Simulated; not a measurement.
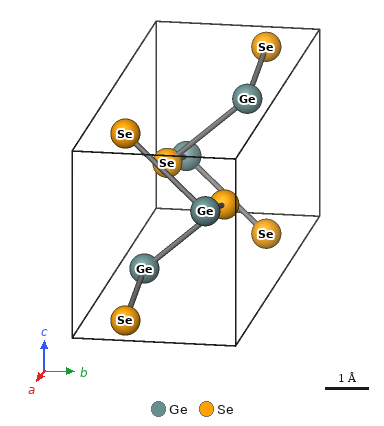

Crystal structure, ball-and-stick style, seen slightly off an axis. Atoms at the boundary of the conventional unit cell (the box) are drawn once for each face, edge or corner they touch. Cell: a = 11.17 Å, b = 3.88 Å, c = 4.54 Å, α = 90.00°, β = 90.00°, γ = 90.00°.

Its origin is a structure as deposited in the Crystallography Open Database. Earlier steps of the study may have refined or changed the cell and positions. A calculation with the program used it as input.

Q: In words:

A: Chemical formula GeSe. It belongs to space group Pnma (No. 62) and has a primitive orthorhombic lattice. Content of the cell: 4 Ge, 4 Se (Z = 4). Ge is coordinated by three Se in a trigonal pyramidal arrangement at about 2.6 Å. The coordination shell of Se holds three Ge in a trigonal pyramidal arrangement at about 2.6 Å. The bonds build GeSe layers parallel to (100).

Computational set-up: DFT PBE, scalar-relativistic, plane waves, PAW, plane waves to 420 eV, a 4×8×6 grid in reciprocal space, Gaussian smearing of 0.02 eV, no spin polarisation.

Q: Is the electronic structure metallic or gapped?

A: A semiconductor at this level, with a gap of 0.89 eV, indirect.

Q: What does a Bader analysis give?

A: Ge +0.65 e; Se -0.65 e.

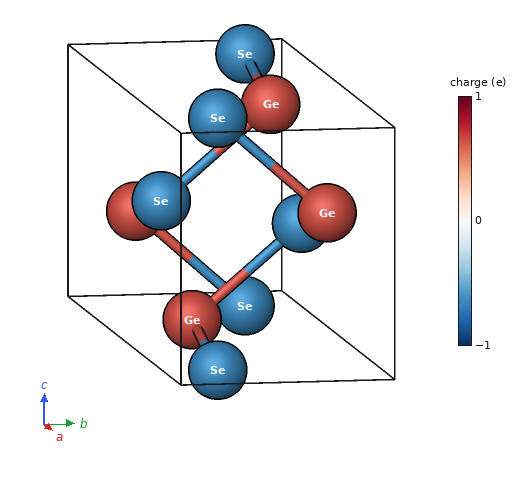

The atoms coloured by those charges. The run's cell of 8 atoms is drawn, so axes and origin can differ from the first picture.

Q: Has the structure come to rest?

A: Yes. The largest force is 0.01 eV/Å. The pressure is 0.0 GPa, close to zero.

Timing: the PBE single point behind this (8 atoms in its input) needed 5.5 min of wall time on one thread of Intel Xeon at 2.7 GHz, with a peak memory of 1.6 GiB. The command was `dft run input.yaml --threads 1 --pin off --max-ram 2560MiB --backend cpu --events-out ev --progress --plain --runs-dir out`. The host was shared, and the program was a development build.
